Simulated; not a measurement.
System: Sb₂Au, space group Fm-3m (No. 225).

Starting cell:
```
CELL_PARAMETERS angstrom
0.00000 3.36211 3.36211
3.36211 0.00000 3.36211
3.36211 3.36211 0.00000
ATOMIC_POSITIONS crystal
Sb 0.25000 0.25000 0.25000
Sb 0.75000 0.75000 0.75000
Au 0.00000 0.00000 0.00000
```

Calculation: mode Grüneisen parameters, minus d ln(frequency) over d ln(volume), from cells at 0.98 and 1.02 times the rest volume with shape and atoms relaxed, modes matched by rank; plane waves with PAW datasets, Γ-centred k mesh. Level: LDA, no spin polarisation.

| setting | value |
| --- | --- |
| wave cutoff | 420 eV |
| k mesh | 12×12×12 |
| occupations | Fermi–Dirac |
| smearing width | 0.15 eV |
| phonon method | linear response |
| q mesh | 1×1×1 |

What does the calculation give for the mode Grüneisen parameters against frequency?

They run from 2.51 to 3.14; none is negative, so every mode shown stiffens under compression.

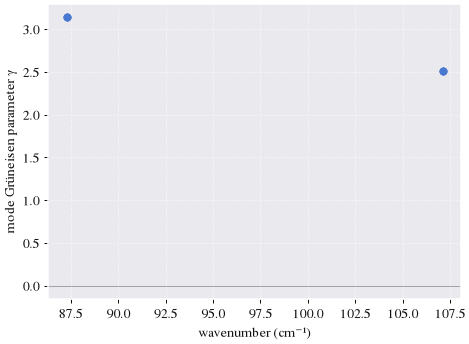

Limits of the calculation: metal sensitive to the k mesh.

Wall-clock times: LDA single point (2 runs, 3 atoms), 8.5 to 12 s each; LDA cell relaxation (3 atoms), 64 s; LDA phonon run (3 runs), 1.9 to 3.2 min each. They ran on one thread of Arm Neoverse N1 or Arm Neoverse V1. The times give a sense of scale, and aren't a controlled comparison. The hosts were shared, and the program was a development build.
